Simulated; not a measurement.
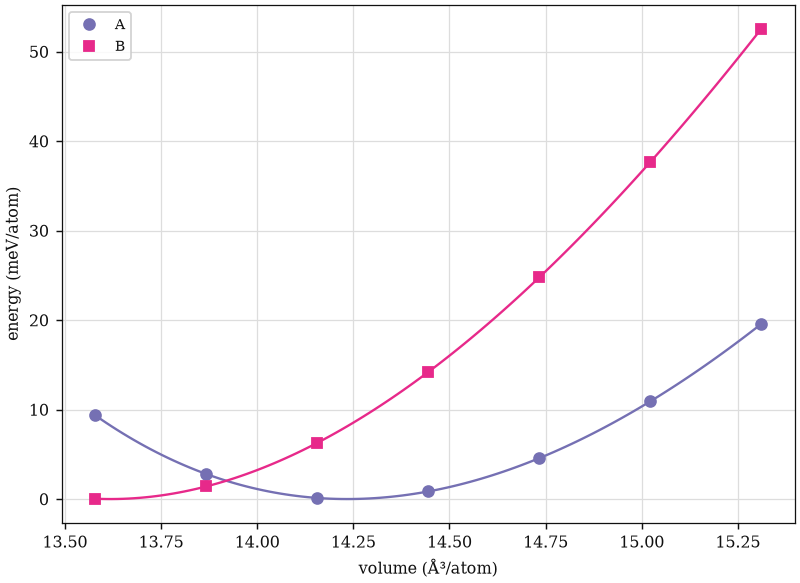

The figure compares two calculations of the energy against volume, each curve from its own zero. The first is for Zn, space group C2/m (No. 12).

The cell holds 3 atoms.

Method: plane-wave DFT, no spin polarisation; energies at scaled volumes of the given cell, shape and fractions fixed, counted from the fit's minimum, third-order Birch-Murnaghan fit. Level: PBEsol.

- k mesh: 12×12×4
- occupations: Fermi–Dirac
- smearing width: 0.05 eV
- potentials: built-in PAW
- wave cutoff: 420 eV
- density cutoff: 1680 eV

In the second, the level changes from PBEsol to LDA.

Question: Which of A and B is the second calculation, and what did the change do?

Answer: B. The equilibrium volume falls from 14.23 to 13.62 Å³/atom (−4.3 %) and the bulk modulus rises from 89.9 to 102.8 GPa (+14 %).

For PBEsol, limits of the calculation: the atomic fractions, and in a volume scan the shape, are frozen while scaling, which makes layered, chain and framework solids too stiff.

For LDA, limits of the calculation: the fit and the printed pressures may not fully agree, or the minimum may lie near the end of the range; the atomic fractions, and in a volume scan the shape, are frozen while scaling, which makes layered, chain and framework solids too stiff.

V0 and the bulk modulus come from third-order Birch–Murnaghan fits.

Wall times with 3 atoms in the input: LDA single point (7 runs), 5.9 to 7.8 s each on 2 threads; PBEsol single point (7 runs), 4.7 to 7.2 s each on one thread; PBEsol equation of state, 43 s on one thread; LDA equation of state, 47 s on 2 threads. They ran on Arm Neoverse V1 or Intel Xeon at 2.3 GHz. Each time covers all that its run computed. The hosts were shared, and the program was a development build.
